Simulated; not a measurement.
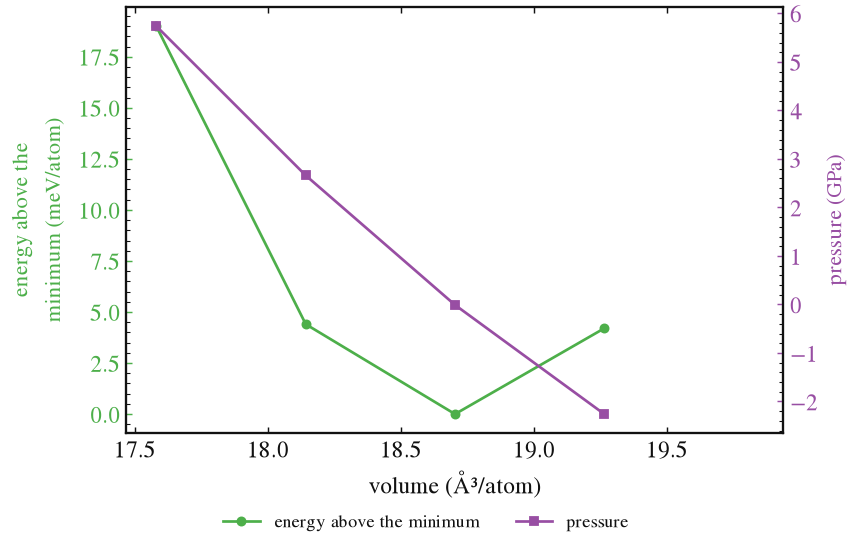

The picture above shows the energy above the minimum and pressure against volume for ScAl, space group Pm-3m (No. 221).

Structure:
```yaml
crystal:
  lattice:
    - [3.34440, 0.00000, 0.00000]
    - [0.00000, 3.34440, 0.00000]
    - [0.00000, 0.00000, 3.34440]
  atoms:
    - { symbol: Sc, position: [0.50000, 0.50000, 0.50000] }
    - { symbol: Al, position: [0.00000, 0.00000, 0.00000] }
```

Method: third-order Birch-Murnaghan fit to density functional energies at scaled volumes of the given relaxed cell, shape and atoms relaxed at each volume (as far as symmetry leaves them free); energies count from the fitted minimum; plane waves with PAW datasets, Γ-centred k mesh. Level: PBEsol, no spin polarisation.

```
       setting     value
   wave cutoff    420 eV
        k mesh  12×12×12
   occupations  Gaussian
smearing width    0.1 eV
```

The point at volume 19.826 Å³/atom is left out of the plot. What does the calculation give there?

| volume (Å³/atom) | energy above the minimum (meV/atom) | pressure (GPa) |
| --- | --- | --- |
| 19.826 | 15.6 | −4.20 |

Wall times with 2 atoms in the input, where recorded: PBEsol single point (4 runs), 1.8 to 2.3 s each on one thread; PBEsol cell relaxation, 5.8 s on 2 threads. They ran on Arm Neoverse V2. This isn't a like-for-like benchmark. The hosts were shared with other jobs. The program was a development build.
